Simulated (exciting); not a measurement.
## Energy of Cu2S along an even scaling of the cell

System: Cu2S (Fm-3m, 3 atoms in the cell).
Method: Kohn-Sham DFT of a periodic cell, PBE, all-electron LAPW+lo, shipped species files, no spin polarisation (exciting sodium).

The 7 runs differ only in the geometry, by an even scaling of the cell at fixed fractional positions. The structure derives from a Materials Project entry.

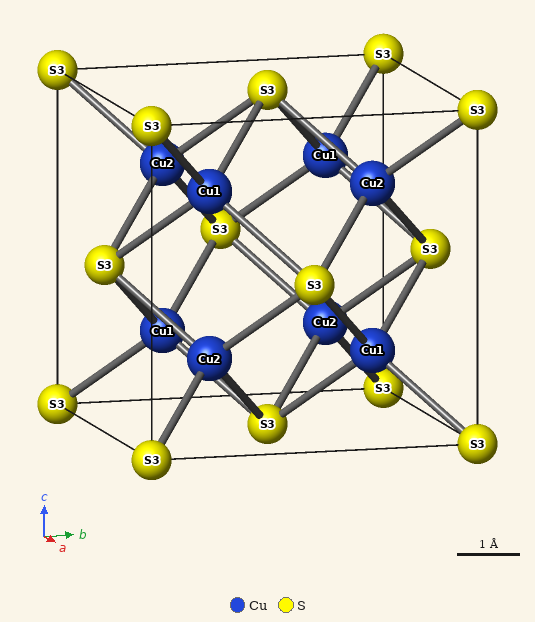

Figure 1. The structure of run 4 (ball-and-stick view of the cell 4 times as large as that of the calculation, set on its symmetry axes, seen slightly off an axis; atoms are numbered from 1 in the order of the input).

## Input of run 4
```
<input>
  <title>Cu2S</title>
  <structure speciespath="./" tshift="false">
    <crystal scale="1">
      <basevect>0.000000000000 5.246783011049 5.246783011049</basevect>
      <basevect>5.246783011049 0.000000000000 5.246783011049</basevect>
      <basevect>5.246783011049 5.246783011049 0.000000000000</basevect>
    </crystal>
    <species speciesfile="Cu.xml" rmt="2">
      <atom coord="0.250000000000 0.250000000000 0.250000000000"/>
      <atom coord="0.750000000000 0.750000000000 0.750000000000"/>
    </species>
    <species speciesfile="S.xml" rmt="1.9">
      <atom coord="0.000000000000 0.000000000000 0.000000000000"/>
    </species>
  </structure>
  <groundstate do="fromscratch" ngridk="8 8 8" rgkmax="7.6" gmaxvr="14" lmaxapw="10" lmaxmat="10" lmaxvr="8" xctype="GGA_PBE" stype="Fermi Dirac" swidth="0.00183747" nempty="20" ValenceRelativity="iora*" epsengy="1e-06" epspot="1e-06" maxscl="80" tforce="true" outputlevel="normal"/>
  <properties>
    <chargedensityplot>
      <plot3d>
        <box grid="20 20 20">
          <origin coord="0 0 0"/>
          <point coord="1 0 0"/>
          <point coord="0 1 0"/>
          <point coord="0 0 1"/>
        </box>
      </plot3d>
    </chargedensityplot>
    <elfplot>
      <plot3d>
        <box grid="20 20 20">
          <origin coord="0 0 0"/>
          <point coord="1 0 0"/>
          <point coord="0 1 0"/>
          <point coord="0 0 1"/>
        </box>
      </plot3d>
    </elfplot>
    <exccplot>
      <plot3d>
        <box grid="20 20 20">
          <origin coord="0 0 0"/>
          <point coord="1 0 0"/>
          <point coord="0 1 0"/>
          <point coord="0 0 1"/>
        </box>
      </plot3d>
    </exccplot>
  </properties>
</input>
```

Command:
```bash
OMP_NUM_THREADS=1 exciting_smp
```

Lattice vectors (Å) and fractional positions of run 4:
```
   0.000000    2.776478    2.776478
   2.776478    0.000000    2.776478
   2.776478    2.776478    0.000000
Cu  0.250000  0.250000  0.250000
Cu  0.750000  0.750000  0.750000
S   0.000000  0.000000  0.000000
```

Run 3 has the same physical settings and fractional positions; its lattice vectors (Å) are:
```
   0.000000    2.757843    2.757843
   2.757843    0.000000    2.757843
   2.757843    2.757843    0.000000
```

## Results, with one run withheld

```csv
run,volume per atom (Å³),"free energy per atom, from the lowest run given (meV)"
1,13.413,25.99
2,13.698,12.06
3,13.984,?
4,14.269,0.00
5,14.554,0.71
6,14.840,3.33
7,15.125,9.16
```

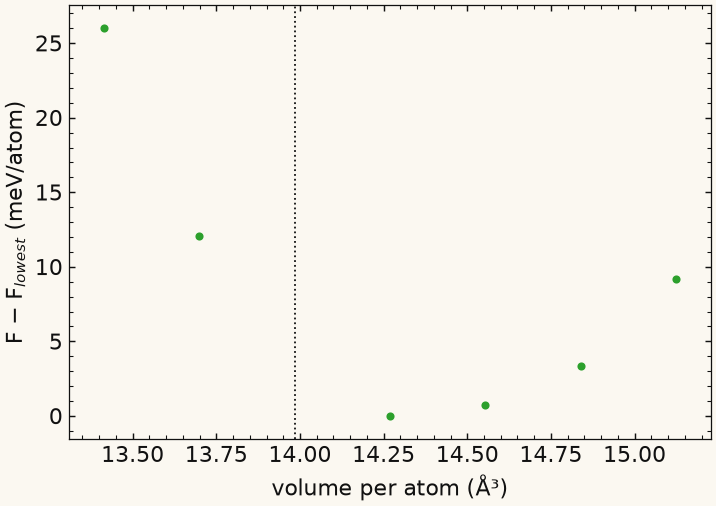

Figure 2. Free energy per atom of the runs given; the dotted line marks run 3.

Estimate the energy of run 3 from the others.

A cubic polynomial in V^(−2/3) (the Birch–Murnaghan form), fitted to the 6 runs given, misses them by at most 0.34 meV per atom. With x = V^(−2/3) − 0.16978 Å⁻², it reads F = 0.059185 + 540.32 x + 3.5705e+05 x² + 6.5769e+06 x³ (meV per atom). At run 3 it gives 3.75 meV per atom, and the run itself gives 5.48. The fit has its minimum at 14.393 Å³ per atom, where V d²F/dV² gives 96.6 GPa: the bulk modulus at this level, since symmetry fixes the shape and the positions.

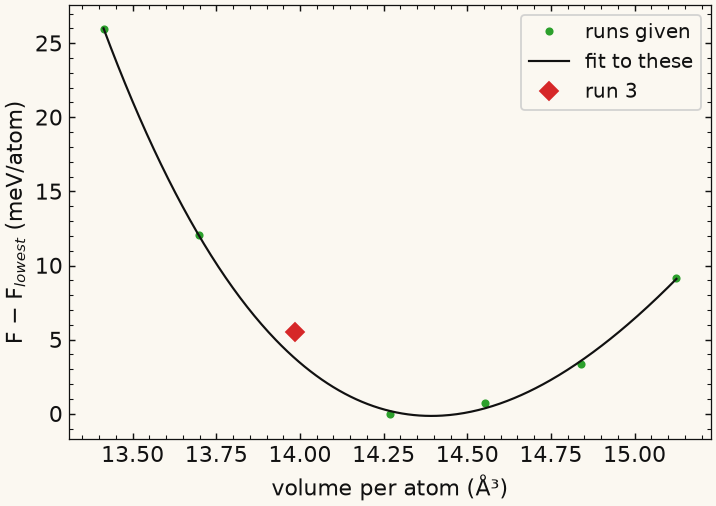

Figure 3. The fit and the withheld run.

## Some lines of the output (run 3)
```
[...]
 Absolute change in total energy   (target) :  0.496035E-03  ( 0.100000E-05)
 Total energy                               :     -3709.25781749
 DOS at Fermi energy (states/Ha/cell)       :         2.73198512
 Absolute change in total energy   (target) :  0.373817E-04  ( 0.100000E-05)
 Total energy                               :     -3709.25781853
 DOS at Fermi energy (states/Ha/cell)       :         2.73198455
 Absolute change in total energy   (target) :  0.104051E-05  ( 0.100000E-05)
 Total energy                               :     -3709.25781805
 DOS at Fermi energy (states/Ha/cell)       :         2.73198480
 Absolute change in total energy   (target) :  0.484966E-06  ( 0.100000E-05)
 Total energy                               :     -3709.25781808
 DOS at Fermi energy (states/Ha/cell)       :         2.73198478
 Absolute change in total energy   (target) :  0.365681E-07  ( 0.100000E-05)
 Total energy                               :     -3709.25781809
```

Wall times with 3 atoms in the input: PBE equation of state (6 runs), 53 to 65 s each; PBE single point, 67 s. They ran on one thread of Intel Xeon 6975P-C (Granite Rapids). This isn't a like-for-like benchmark. The hosts were shared, so the times are rough.
